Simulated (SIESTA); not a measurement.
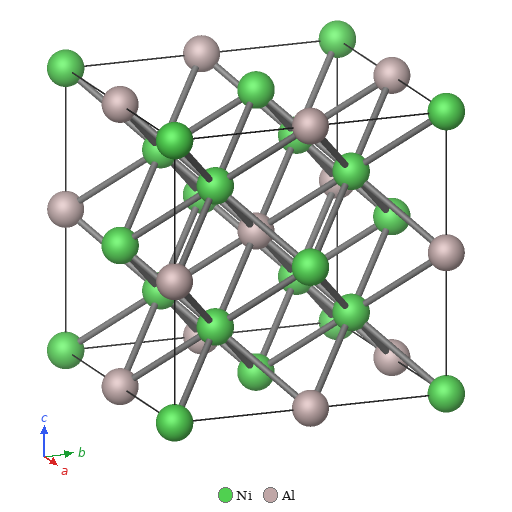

System: AlNi₃, space group Fm-3m (No. 225). The picture shows the conventional cell.

The given structure:
```
CELL_PARAMETERS angstrom
0.00000 2.80189 2.80189
2.80189 0.00000 2.80189
2.80189 2.80189 0.00000
ATOMIC_POSITIONS crystal
Ni 0.75000 0.75000 0.75000
Ni 0.00000 0.00000 0.00000
Ni 0.25000 0.25000 0.25000
Al 0.50000 0.50000 0.50000
```

How it was computed, with SIESTA 5.4.2: DFT in numerical atomic orbitals with pseudopotentials, collinear spins; energies at scaled volumes of the given cell, shape and fractions fixed, counted from the fit's minimum, third-order Birch-Murnaghan fit. Level: PBEsol, collinear spin.

- k mesh: 8×8×8
- occupations: Fermi–Dirac
- smearing width: 0.05 eV
- potentials: PseudoDojo 0.4 standard, converted to PSML, two zetas on semicore shells
- program settings: basis DZP, mesh cutoff 800 Ry

Describe the result: the energy and pressure against volume. The volume takes the values 10.34, 10.56, 10.78, 11.00, 11.22, 11.44 Å³/atom.

A third-order Birch–Murnaghan fit gives V0 = 11.01 Å³/atom, B0 = 200 GPa and B′ = 5.0. The energy is 28.62 meV/atom at volume 10.34 Å³/atom and 9.72 meV/atom at 11.44 Å³/atom; the lowest computed point is at volume 11.00 Å³/atom (−0.01 meV/atom). The pressure falls from 14.43 GPa at volume 10.34 Å³/atom to −6.82 GPa at 11.44 Å³/atom, and changes sign near 11.00 Å³/atom.

```
volume (Å³/atom)  energy (meV/atom)  pressure (GPa)
           10.34              28.62           14.43
           10.56              12.54            9.56
           10.78               2.91            4.39
           11.00              -0.01            0.09
           11.22               2.55           -3.61
           11.44               9.72           -6.82
```

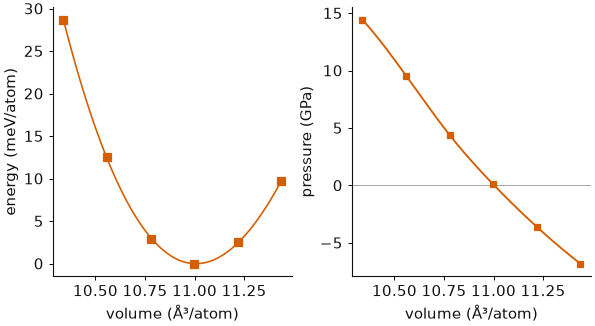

Caveats: mulliken charges of long orbitals; short basis over semicore shells.

The PBEsol equation of state behind this (4 atoms in its input) needed 31 min (wall time) on one thread of Intel Xeon 6975P-C (Granite Rapids). The host was shared with other jobs.
